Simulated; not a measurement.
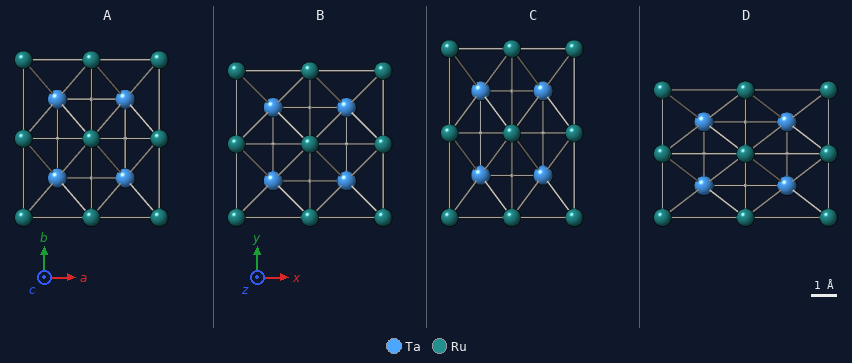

Crystalline TaRu (P4/mmm): the cell is strained along x and oppositely along y, with the atoms kept at their fractional coordinates. x, y and z are the Cartesian axes of the input. Style: ball-and-stick. Shown: the cell of the calculation, repeated 2 × 2 × 1 with one cell outlined, along the c axis.

All numbers below come from an electronic-structure code, DFT r2SCAN, scalar-relativistic, plane waves, PAW. Settings: plane-wave cutoff 500 eV; k-point mesh 16 × 16 × 14; occupations gaussian; smearing width 0.15 eV; no spin polarisation. Energies (free energies at the smearing named) are counted from the cell as listed in its source, which wasn't relaxed.

Q: Order these geometries by energy, lowest first.

A: Lowest first: B (the strain 0.00, 0 meV/atom), A (the strain −0.075, 113 meV/atom), D (the strain 0.1312, 348 meV/atom), C (the strain −0.15, 455 meV/atom). Over the whole scan: the lowest computed point lies at the strain 0.00 (0 meV/atom). The end points stand at 455 meV/atom (−0.15) and 455 meV/atom (0.15). The unrelaxed reference is under a pressure of −1.3 GPa. The distortion takes the space group from P4/mmm to Pmmm. At the strain −0.15 the cell of the drawing goes a 3.053 → 2.595 Å, b 3.053 → 3.511 Å.

Timing: 8 of the runs behind this (r2SCAN single point; inputs of 2 atoms) needed 27 to 38 s of wall time each (median 31 s), on one thread of Intel Xeon Platinum 8488C (Sapphire Rapids). Launch command: `dft run input.yaml --threads 1 --pin off --max-ram 2560MiB --backend cpu --events-out ev --progress --plain --runs-dir out`. The hosts were shared with other jobs. The program was a development build.
